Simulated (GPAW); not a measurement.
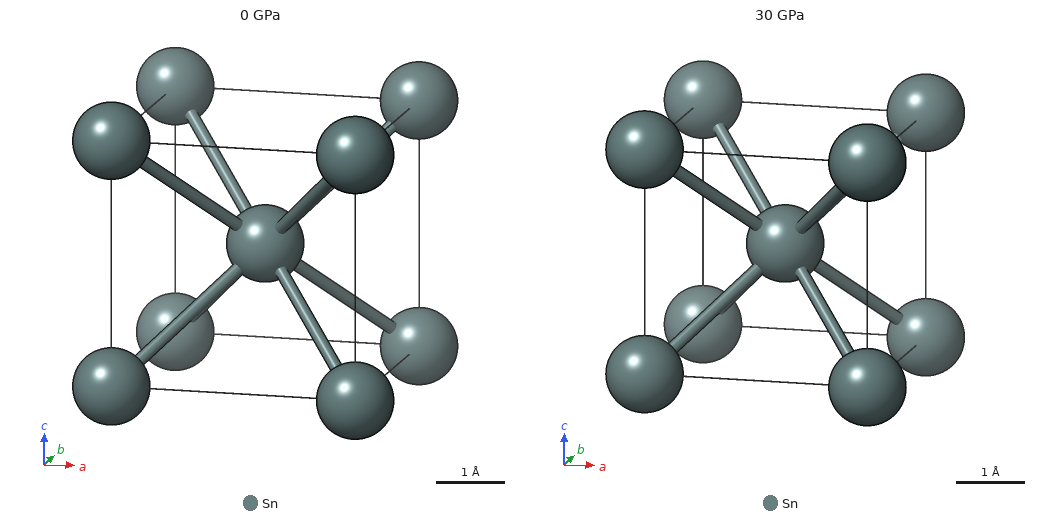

Sn, body-centred cubic (W type), space group Im-3m (No. 229), relaxed (cell and atoms) under a series of hydrostatic pressures; the conventional cell is drawn at the lowest and the highest, to one scale (sticks follow a distance rule). The start was a structure listed in the Materials Project. This isn't the form of Sn at room conditions, which is tetragonal (white tin).

Alike in all runs: GPAW 26.7.0; functional PBEsol; potentials PAW data sets generated in the run's folder for this functional; cutoff 600 eV; k mesh 10 × 10 × 10 on the run's cell of 1 atom; occupations fermi-dirac, width 0.05 eV; no spin polarisation; no spin-orbit coupling.

| pressure (GPa) | volume (Å³/atom) | a (Å) |
| --- | --- | --- |
| 0.0 | 25.852 | 3.725 |
| 2.0 | 25.008 | 3.684 |
| 5.0 | 23.979 | 3.633 |
| 10.0 | 22.716 | 3.568 |
| 20.0 | ? | ? |
| 30.0 | 19.743 | 3.405 |

What equation of state do the given rows imply, and what volume does it predict for the missing row?

The fit gives V0 = 25.84 Å³/atom, B0 = 55 GPa and B0′ = 5.2, which puts the volume at 20.0 GPa at 20.96 Å³/atom. The run gave volume 20.970 Å³/atom; a 3.474 Å.

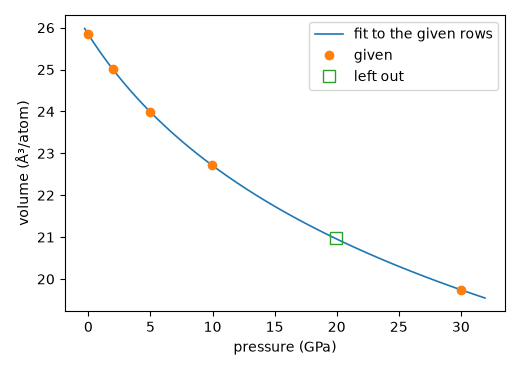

Volume against pressure, with the fit. The structure was kept in its own symmetry, so a change to another phase within this range wouldn't be seen.

Caveat: the grids may change between steps.

Run times: 6 timed runs behind this (PBEsol cell relaxation) took 27 to 37 s of wall time each (median 36 s), on one thread of Arm Neoverse V2. The hosts were shared with other jobs.
